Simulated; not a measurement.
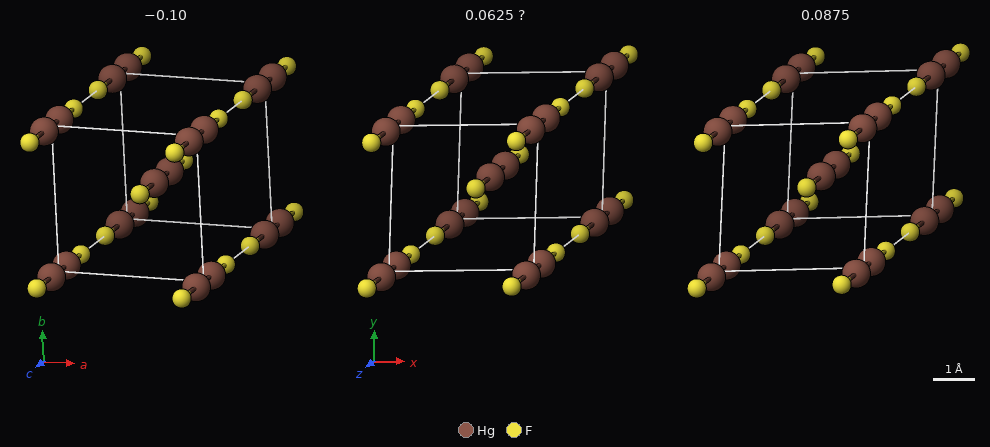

Solid HgF (I4/mmm): the cell is strained in shear in the xy plane, with the atoms kept at their fractional coordinates. x, y and z are the Cartesian axes of the input. Style: ball-and-stick. Shown: the conventional cell (2 times the calculation's cell), repeated 1 × 1 × 1 with one cell outlined, along the c axis, with a slight tilt. Lengths and directions refer to the drawn axes.

Method: DFT r2SCAN, scalar-relativistic, plane waves, PAW. Set-up: plane-wave cutoff 500 eV; k-point mesh 10 × 10 × 10; occupations gaussian; smearing width 0.05 eV; no spin polarisation. Energies (free energies at the smearing named) are counted from the cell as listed in its source, which wasn't relaxed.

```json
{"engineering shear strain": "−0.1000", "energy change (meV/atom)": "8.9"}
{"engineering shear strain": "−0.0500", "energy change (meV/atom)": "2.1"}
{"engineering shear strain": "0.0000", "energy change (meV/atom)": "0.0"}
{"engineering shear strain": "0.0250", "energy change (meV/atom)": "0.5"}
{"engineering shear strain": "0.0625", "energy change (meV/atom)": "?"}
{"engineering shear strain": "0.0750", "energy change (meV/atom)": "4.9"}
{"engineering shear strain": "0.0875", "energy change (meV/atom)": "6.7"}
```

Question: One row is withheld. What is its energy?

Answer: A straight line between the two neighbours gives 3.8 meV/atom. A cubic through the four nearest rows (0.0000, 0.0250, 0.0750, 0.0875) gives, with Lagrange weights, (−0.0714)(0.0) + (0.2500)(0.5) + (1.2500)(4.9) + (−0.4286)(6.7) = 3.4 meV/atom. The calculation gives 3.4 meV/atom, so the cubic is right to the digits shown and the straight line 0.4 meV/atom too high, as the curve bends upwards here.

The whole profile:

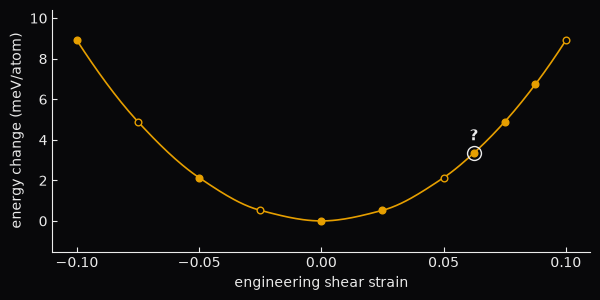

Timing: 7 of the runs behind this (r2SCAN single point; inputs of 4 atoms) took 45 to 80 s of wall time each (median 53 s), on one thread of Arm Neoverse V1. Launch command: `dft run input.yaml --threads 1 --pin off --max-ram 2560MiB --backend cpu --events-out ev --progress --plain --runs-dir out`. The hosts were shared with other jobs. The program was a development build.
